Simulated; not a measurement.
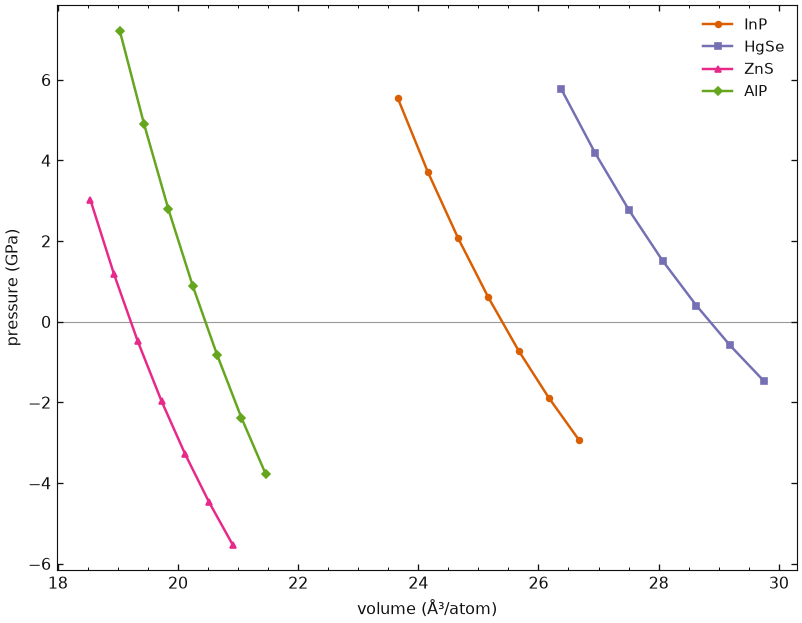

The picture above shows the pressure against volume, with one curve for each compound, for AlP, HgSe, InP and ZnS (all in space group F-43m (No. 216)).

Calculation: all-electron LAPW DFT, no spin polarisation; energies at scaled volumes of the given cell, shape and fractions fixed, counted from the fit's minimum, third-order Birch-Murnaghan fit. Level: PBEsol.

- occupations: Fermi–Dirac
- smearing width: 0.05 eV
- potentials: all electron LAPW, scalar relativistic

Settings that differ: InP: k mesh 8×8×8; HgSe: k mesh 8×8×8; ZnS: k mesh 9×9×9; AlP: k mesh 8×8×8.

Give the values behind the plot as a table.

InP:
| volume (Å³/atom) | pressure (GPa) |
| --- | --- |
| 23.66 | 5.55 |
| 24.16 | 3.71 |
| 24.66 | 2.07 |
| 25.17 | 0.60 |
| 25.67 | −0.72 |
| 26.17 | −1.89 |
| 26.68 | −2.94 |

HgSe:
| volume (Å³/atom) | pressure (GPa) |
| --- | --- |
| 26.38 | 5.76 |
| 26.94 | 4.18 |
| 27.51 | 2.77 |
| 28.07 | 1.51 |
| 28.63 | 0.40 |
| 29.19 | −0.59 |
| 29.75 | −1.47 |

ZnS:
| volume (Å³/atom) | pressure (GPa) |
| --- | --- |
| 18.54 | 3.02 |
| 18.94 | 1.17 |
| 19.33 | −0.49 |
| 19.73 | −1.97 |
| 20.12 | −3.29 |
| 20.52 | −4.47 |
| 20.91 | −5.53 |

AlP:
| volume (Å³/atom) | pressure (GPa) |
| --- | --- |
| 19.03 | 7.22 |
| 19.44 | 4.90 |
| 19.84 | 2.79 |
| 20.25 | 0.89 |
| 20.65 | −0.82 |
| 21.06 | −2.38 |
| 21.46 | −3.78 |

Keep in mind: spin-orbit coupling left out, heavy elements (HgSe).

Time and hardware: 4 timed runs behind this (PBEsol equation of state; inputs of 2 atoms) took 34 s to 3.6 min of wall time each, on one thread of various AMD EPYC, Arm Neoverse and Intel Xeon processors. The hosts were shared, and the program was a development build.
